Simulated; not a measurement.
Si₂N₂O

The calculation's input:

```
crystal:
  lattice:
    - [0.0, 5.5482594259, 4.8966409927]
    - [0.0, -5.5482594259, 4.8966409927]
    - [8.9632349695, 0.0, 0.0]
  atoms:
    - { symbol: Si, position: [0.2129850638, 0.0625675651, 0.1769738381] }
    - { symbol: Si, position: [0.7129850638, 0.5625675651, 0.1769738381] }
    - { symbol: Si, position: [0.9629850638, 0.3125675651, 0.6769738381] }
    - { symbol: Si, position: [0.4629850638, 0.8125675651, 0.6769738381] }
    - { symbol: Si, position: [0.3125675651, 0.4629850638, 0.8230261619] }
    - { symbol: Si, position: [0.8125675651, 0.9629850638, 0.8230261619] }
    - { symbol: Si, position: [0.0625675651, 0.7129850638, 0.3230261619] }
    - { symbol: Si, position: [0.5625675651, 0.2129850638, 0.3230261619] }
    - { symbol: Si, position: [0.2129850638, 0.0625675651, 0.8230261619] }
    - { symbol: Si, position: [0.7129850638, 0.5625675651, 0.8230261619] }
    - { symbol: Si, position: [0.9629850638, 0.3125675651, 0.3230261619] }
    - { symbol: Si, position: [0.4629850638, 0.8125675651, 0.3230261619] }
    - { symbol: Si, position: [0.3125675651, 0.4629850638, 0.1769738381] }
    - { symbol: Si, position: [0.8125675651, 0.9629850638, 0.1769738381] }
    - { symbol: Si, position: [0.0625675651, 0.7129850638, 0.6769738381] }
    - { symbol: Si, position: [0.5625675651, 0.2129850638, 0.6769738381] }
    - { symbol: "N", position: [0.3716677858, 0.2481180029, 0.2192921494] }
    - { symbol: "N", position: [0.8716677858, 0.7481180029, 0.2192921494] }
    - { symbol: "N", position: [0.1216677858, 0.4981180029, 0.7192921494] }
    - { symbol: "N", position: [0.6216677858, 0.9981180029, 0.7192921494] }
    - { symbol: "N", position: [0.9981180029, 0.1216677858, 0.7807078506] }
    - { symbol: "N", position: [0.4981180029, 0.6216677858, 0.7807078506] }
    - { symbol: "N", position: [0.7481180029, 0.3716677858, 0.2807078506] }
    - { symbol: "N", position: [0.2481180029, 0.8716677858, 0.2807078506] }
    - { symbol: "N", position: [0.3716677858, 0.2481180029, 0.7807078506] }
    - { symbol: "N", position: [0.8716677858, 0.7481180029, 0.7807078506] }
    - { symbol: "N", position: [0.1216677858, 0.4981180029, 0.2807078506] }
    - { symbol: "N", position: [0.6216677858, 0.9981180029, 0.2807078506] }
    - { symbol: "N", position: [0.9981180029, 0.1216677858, 0.2192921494] }
    - { symbol: "N", position: [0.4981180029, 0.6216677858, 0.2192921494] }
    - { symbol: "N", position: [0.7481180029, 0.3716677858, 0.7192921494] }
    - { symbol: "N", position: [0.2481180029, 0.8716677858, 0.7192921494] }
    - { symbol: O, position: [0.9675705393, 0.2577526253, 0.5] }
    - { symbol: O, position: [0.4675705393, 0.7577526253, 0.5] }
    - { symbol: O, position: [0.7175705393, 0.5077526253, 0.0] }
    - { symbol: O, position: [0.2175705393, 0.0077526253, 0.0] }
    - { symbol: O, position: [0.5077526253, 0.2175705393, 0.5] }
    - { symbol: O, position: [0.0077526253, 0.7175705393, 0.5] }
    - { symbol: O, position: [0.2577526253, 0.4675705393, 0.0] }
    - { symbol: O, position: [0.7577526253, 0.9675705393, 0.0] }
basis:
  ecutwfc: 420
  xc_grid: 2
kpoints:
  mp_grid: { grid: [2, 2, 2], shift: [0.5, 0.5, 0.5] }
hamiltonian:
  xc: pbe
scf:
  occupations: { method: gaussian, width: 0.01 }
output:
  forces: true
  stress: true
  eigenvalues: true
  write_density: true
  write_potential: true
  elf: true
  volumetric_format: npy
```

Command:

```sh
dft run input.yaml --threads 4 --pin off --max-ram 10240MiB --backend cpu --events-out ev --progress --plain --runs-dir out
```

Space group Cmc2₁.

All numbers below come from DFT PBE, scalar-relativistic, plane waves, PAW.

> Predict the valence pseudo-density and electron localisation function between the atoms.

Si–O (1.64 Å): ρ is about 1.2 e/Å³ halfway; the ELF peaks at about 0.85 between the atoms; a shared but strongly polarised pair.

> Does the calculation give a band gap?

It is gapped, with a Kohn–Sham gap of 5.8 eV on the k-point mesh, an upper bound to the gap of this method.

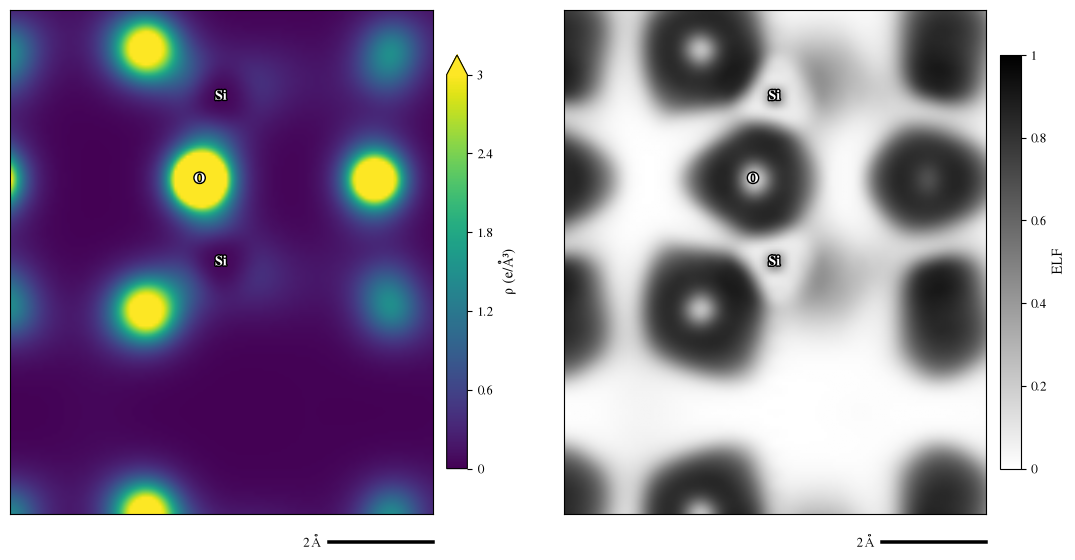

Computed valence pseudo-density and electron localisation function on the (010) plane of the calculation cell, in this order. Atoms just off the plane (Si, 0.7 Å away, N, 0.3 Å away and O, 0.3 Å away) can leave unmarked features too.

Core electrons are frozen (PAW), and the valence fields are smoothed inside the atomic spheres.

The PBE single point behind this (40 atoms in its input) took 7.2 s of wall time on 4 threads of Arm Neoverse V1, with a peak memory of 0.92 GiB. The host was shared with other jobs. The program was a development build.
